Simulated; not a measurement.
Consider In15GaP16 (cell with a defect).

```xyz
32
Lattice="-5.9598 5.9598 5.9598 5.9598 -5.9598 5.9598 5.9598 5.9598 -5.9598" Properties=species:S:1:pos:R:3 pbc="T T T"
Ga    0.0000    0.0000    5.9598
In    5.9656    3.0071    2.9527
In    0.0000    5.9598    0.0000
In   -2.9527    2.9527    5.9656
In    0.0058    2.9527    3.0071
In    3.0071    5.9656    2.9527
In    2.9527    2.9527    5.9539
In    0.0000    0.0000    0.0000
In    2.9527   -0.0058    8.9125
In    5.9539    3.0071   -2.9527
In    5.9598    0.0000    0.0000
In    2.9527   -2.9527    5.9656
In   -0.0058    2.9527    8.9125
In    3.0071    5.9539   -2.9527
In    3.0071    3.0071   -0.0058
In    2.9527    0.0058    3.0071
P     1.4072   -1.4072    4.5526
P     7.4635    1.4827    1.5037
P     7.4425   -1.5037    4.4561
P    -1.4072    1.4072    4.5526
P     1.5037    1.5037    1.4827
P     4.5526    4.5526    1.4072
P     4.4771    1.5037    4.4561
P    -4.4561    4.4561    4.4771
P    -1.4827    4.4561    1.5037
P     1.4827    7.4635    1.5037
P     1.5037    4.4771    4.4561
P     4.4561   -4.4561    4.4771
P     1.4072    1.4072    7.3670
P     4.4561    4.4561    7.4425
P    -1.5037    7.4425    4.4561
P     4.4561   -1.4827    1.5037
```

Theory: DFT PBE, scalar-relativistic, plane waves, PAW.

Question: What can the converged valence pseudo-density and electron localisation function tell about the bonding?

Answer: Ga–P (2.44 Å): ρ is about 0.48 e/Å³ halfway; the ELF peaks at about 0.90 in the valence shell of P, 0.9 Å from its nucleus, and is about 0.75 at the midpoint.
In–P (2.59 Å): ρ at the midpoint is about 0.42 e/Å³; the ELF peaks at about 0.90 in the valence shell of P, 0.9 Å from its nucleus, and is about 0.55 at the midpoint.

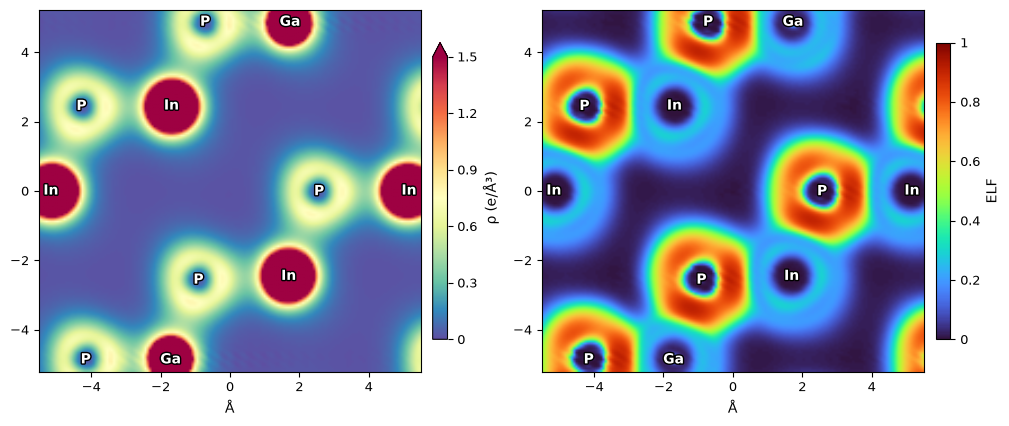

Computed valence pseudo-density and electron localisation function on the (011̄) plane of the calculation cell, in this order. 

The density is the valence pseudo-density of a PAW calculation; it isn't the true density close to the nuclei.

A run of the PBE relaxation behind this (32 atoms in its input) took 68 s (wall time) on 4 threads of Arm Neoverse V1, with a peak memory of 1.8 GiB. Command: `dft run input.yaml --threads 4 --pin off --max-ram 6144MiB --backend cpu --events-out ev --progress --plain --runs-dir out`. The host was shared, so the time is rough. The program was a development build.
